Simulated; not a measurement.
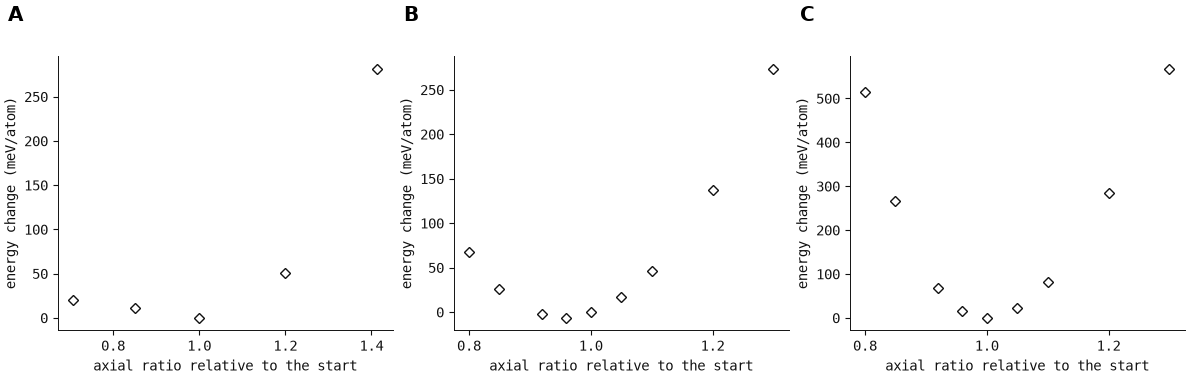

Each panel shows the energy change against relative axial ratio for one of these solids: Al, P6_3/mmc (No. 194), 16.7 Å³/atom, path axial; AlGaN₂, P3m1 (No. 156), 10.9 Å³/atom, path axial; Au, Fm-3m (No. 225), 17.5 Å³/atom, path tetragonal.

Method: deformation of a crystal at fixed volume, lengths along the axis scaled against those across it, fractional coordinates fixed, by plane-wave density functional theory with PAW datasets, free energies less that of the undisturbed cell, pressure positive in compression; scalar-relativistic. Level: r2SCAN, no spin polarisation.

> Match the panels to the solids.

A is Au (energy change from 0 meV/atom to 282 meV/atom); B is Al (energy change from −6 meV/atom to 274 meV/atom); C is AlGaN₂ (energy change from 0 meV/atom to 568 meV/atom).

For Al, limits of the calculation: reference crystal is not relaxed; the atomic fractions, and in a volume scan the shape, are frozen while scaling, which makes layered, chain and framework solids too stiff.

For AlGaN₂, limits of the calculation: reference crystal is not relaxed; the atomic fractions, and in a volume scan the shape, are frozen while scaling, which makes layered, chain and framework solids too stiff.

Time and hardware: 23 of the runs behind this (r2SCAN single point) took 12 to 52 s of wall time each (median 16 s), on one thread of Arm Neoverse V1 or Arm Neoverse V2. Launch command: `dft run input.yaml --threads 1 --pin off --max-ram 2560MiB --backend cpu --events-out ev --progress --plain --runs-dir out`. The hosts were shared with other jobs. The program was a development build.
